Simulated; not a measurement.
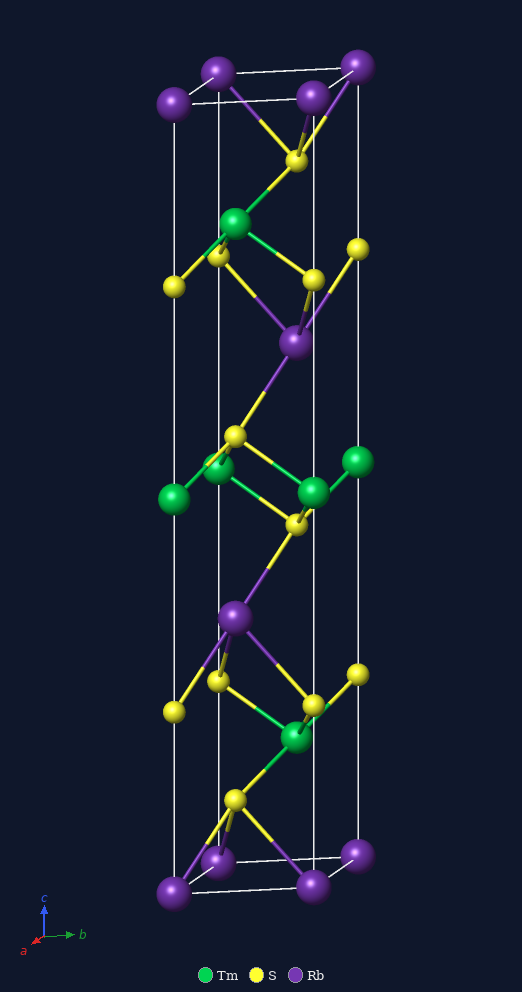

The crystal in a ball-and-stick representation, seen slightly off an axis. The wireframe shows the conventional unit cell.

The lattice constants are a = 4.084 Å, b = 4.084 Å, c = 23.199 Å, α = 90.00°, β = 90.00°, γ = 120.00°.

The bonds drawn are Rb–S up to 4.23 Å, S–Tm up to 3.51 Å (cut-off distances).

Q: What composition does the cell have?

A: RbTmS$_{2}$. The cell holds 3 Rb, 3 Tm, 6 S, counting shared atoms by their share.

Q: State the space group and its number.

A: R-3m (No. 166), with Tm on 3b, S on 6c and Rb on 3a.

Q: Is the bonded network molecular, chain-like, layered or three-dimensional?

A: With all bonds counted the structure is a three-dimensional framework. Leaving out the bonds to Rb, what remains is TmS2 layers parallel to (001).

About the cell: it is a measured structure from the Crystallography Open Database, scaled to 104.8 % of the listed volume, and it is unrelaxed. It went into a calculation with the program.

Timing: the run behind this (8 atoms in its input) needed 6.1 min (wall time) on one thread (processor not recorded). The program was a development build.
